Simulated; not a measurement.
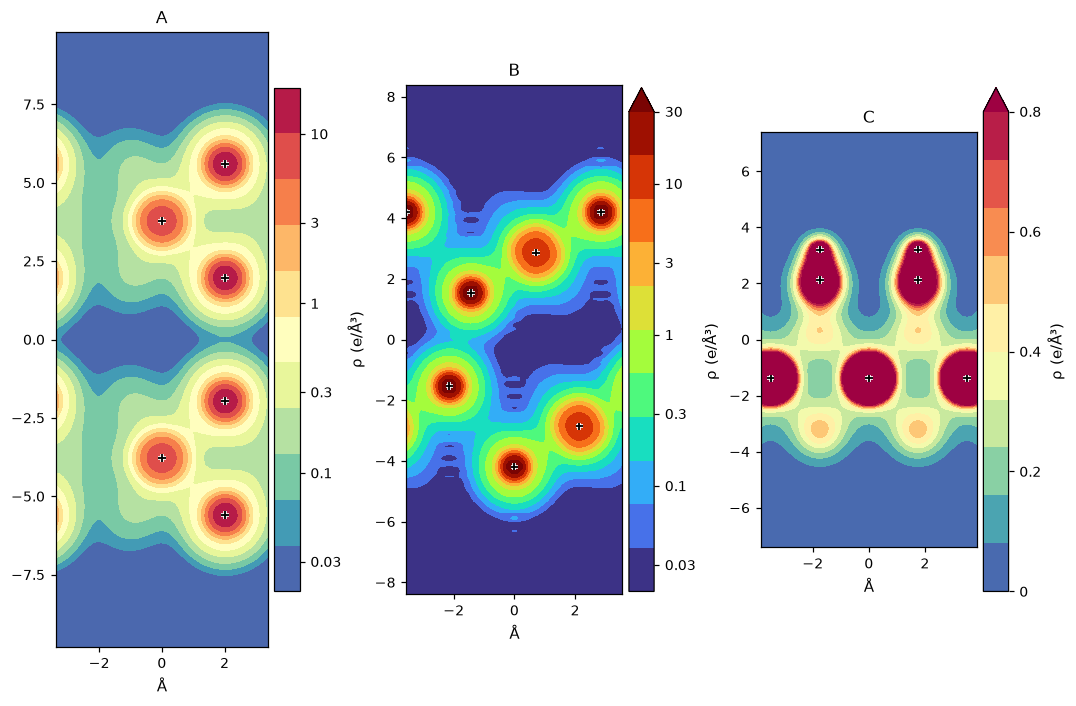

The valence charge density (pseudo) of 3 systems, each on a plane through atoms (crosses mark nuclei in the plane).

Method: DFT PBE+D3(BJ), scalar-relativistic, plane waves, PAW.

System 1: Te₂Mo (slab), the (110) plane of the calculation cell, a cut from vacuum to vacuum. A point of a scan over the structure, not its minimum; computed without spin polarisation; PAW files of the earlier set (soft_1).

System 2: Te₂MoHC (slab), the (100) plane of the calculation cell, a cut from vacuum to vacuum. A point of a scan over the structure, not its minimum; not relaxed (largest force 1.6 eV/Å); PAW files of the earlier set (soft_1); spin-polarised.

```cif
data_structure
_symmetry_space_group_name_H-M 'P 1'
_symmetry_Int_Tables_number 1
_cell_length_a 3.5039
_cell_length_b 3.5039
_cell_length_c 20.2339
_cell_angle_alpha 90.000
_cell_angle_beta 90.000
_cell_angle_gamma 120.000
_cell_volume 215.13
loop_
_atom_site_label
_atom_site_type_symbol
_atom_site_fract_x
_atom_site_fract_y
_atom_site_fract_z
_atom_site_occupancy
Te1 Te 0.33333 0.66667 0.19769 1
Mo1 Mo 0.66667 0.33333 0.28748 1
Te2 Te 0.33333 0.66667 0.37728 1
C1 C 0.66667 0.83333 0.46081 1
H1 H 0.66667 0.83333 0.51464 1
```

System 3: PtSe₂ (slab), the (110) plane of the calculation cell, a cut from vacuum to vacuum. A point of a scan over the structure, not its minimum; PAW files of the earlier set (soft_1).

Question: Which map belongs to which system?

Answer: Panel A is system 1, Te₂Mo: the plane holds Mo and Te. Te–Mo (2.72 Å): ρ is about 0.45 e/Å³ halfway. Panel B is system 3, PtSe₂: the plane holds Se and Pt. Pt–Se (2.52 Å): ρ at the midpoint is about 0.57 e/Å³. Panel C is system 2, Te₂MoHC: the plane holds Mo, C and H. C–H (1.09 Å): ρ is about 2 e/Å³ halfway.

Wall time of the runs: PBE+D3(BJ) single point (2 runs, 6 atoms), 7.7 to 13 s each on 2 threads of Intel Xeon 6975P-C (Granite Rapids); PBE+D3(BJ) relaxation (5 atoms), 2.4 min on one thread of Arm Neoverse V2. Launch command of the longest: `dft run input.yaml --threads 1 --pin off --max-ram 3072MiB --backend cpu --events-out ev --progress --plain --runs-dir out`. This isn't a like-for-like benchmark. The hosts were shared, so the times are rough. The program was a development build.
